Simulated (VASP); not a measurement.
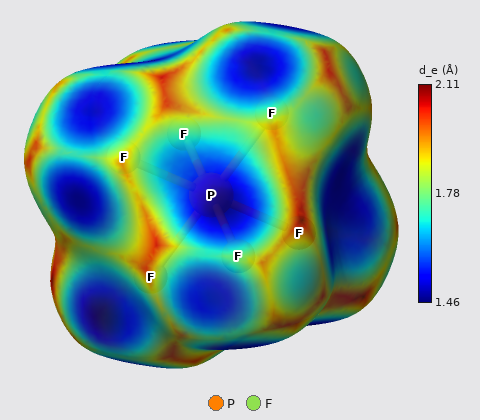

Hirshfeld surface computed for one PF6 unit (covalently bonded non-metal atoms) in KPF6 (R-3, No. 148), coloured by d_e.

The surface is where the fragment's share of the procrystal density (the sum of the densities of spherically averaged neutral Hartree-Fock atoms) equals one half. d_i and d_e are the distances from the surface to the nearest nucleus inside and outside.

Origin of the cell: a cell listed in the Materials Project, as set up for an electronic-structure calculation.

```cif
data_structure
_symmetry_space_group_name_H-M 'P 1'
_symmetry_Int_Tables_number 1
_cell_length_a 7.1185
_cell_length_b 7.1185
_cell_length_c 6.9828
_cell_angle_alpha 90.000
_cell_angle_beta 90.000
_cell_angle_gamma 120.000
_cell_volume 306.44
loop_
_atom_site_label
_atom_site_type_symbol
_atom_site_fract_x
_atom_site_fract_y
_atom_site_fract_z
_atom_site_occupancy
K1 K 0.00000 0.00000 0.50000 1
P1 P 0.00000 0.00000 0.00000 1
F1 F 0.45466 0.20464 0.46815 1
F2 F 0.20464 0.74998 0.53185 1
F3 F 0.25002 0.45466 0.53185 1
F4 F 0.54534 0.79536 0.53185 1
F5 F 0.74998 0.54534 0.46815 1
F6 F 0.79536 0.25002 0.46815 1
K2 K 0.66667 0.33333 0.83333 1
P2 P 0.66667 0.33333 0.33333 1
F7 F 0.12133 0.53797 0.80148 1
F8 F 0.87131 0.08331 0.86518 1
F9 F 0.91669 0.78799 0.86518 1
F10 F 0.21201 0.12869 0.86518 1
F11 F 0.41665 0.87867 0.80148 1
F12 F 0.46203 0.58335 0.80148 1
K3 K 0.33333 0.66667 0.16667 1
P3 P 0.33333 0.66667 0.66667 1
F13 F 0.78799 0.87131 0.13482 1
F14 F 0.53797 0.41665 0.19852 1
F15 F 0.58335 0.12133 0.19852 1
F16 F 0.87867 0.46203 0.19852 1
F17 F 0.08331 0.21201 0.13482 1
F18 F 0.12869 0.91669 0.13482 1
```

What is the shortest distance from the fragment to an atom outside it?

F–K, 2.82 Å.

How is the surface shared among contacts (nearest atom inside ··· nearest atom outside)?

F···F 68 %, F···K 32 %. The surface faces 20 neighbours with more than 2 % of its area each: 12 F + 8 K.

Give the size and shape of the surface.

It encloses about 72 Å³, has an area of about 91 Å² and a globularity of 0.92 (1 for a sphere).

Time and hardware: the PBE single point behind this (8 atoms in its input) took 53 s of wall time on one MPI rank of Intel Xeon 6975P-C (Granite Rapids). Command: `mpirun -np 1 vasp_std > vasp.out`. The host was shared with other jobs.
